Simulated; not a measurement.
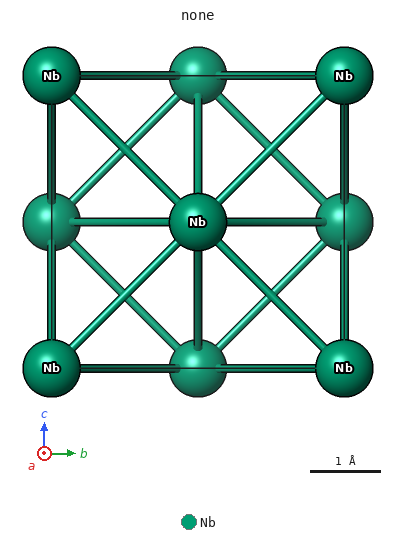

Crystalline Nb (set up in Fm-3m), relaxed (cell and atoms) with several dispersion corrections. The picture shows the result with none. The picture is a ball-and-stick view of the conventional cell (4 times the calculation's cell), seen along the a axis. Lengths and directions refer to the drawn axes.

Computed with an electronic-structure code: PBE, built-in PAW. Settings: plane-wave cutoff 420 eV; k-point mesh 11 × 11 × 11; occupations fermi-dirac; smearing width 0.05 eV; no spin polarisation; cell and atoms relaxed; force threshold 0.01 eV/Å.

```csv
dispersion correction,volume (Å³/atom),a (Å)
D3(BJ),?,?
none,18.707,4.214
D4,18.404,4.191
D3(BJ)-ATM,18.130,4.170
```

### One row is withheld. What does the calculation give there?

With D3(BJ) the volume is the smallest of the series, below D3(BJ)-ATM (18.130). The calculation gives 17.999 Å³/atom (a = 4.160 Å). In order of volume: D3(BJ) < D3(BJ)-ATM < D4 < none; the spread is 3.9 %.

Whether another phase lies lower wasn't checked.

Cost: 4 timed runs behind this took 2 to 2.9 s of wall time each, on 2 threads of Arm Neoverse V2. Of these: PBE cell relaxation, 2 s; PBE+D3(BJ) cell relaxation, 2.5 s; PBE+D4 cell relaxation, 2.5 s. Each time covers all that its run computed. The hosts were shared with other jobs. The program was a development build.
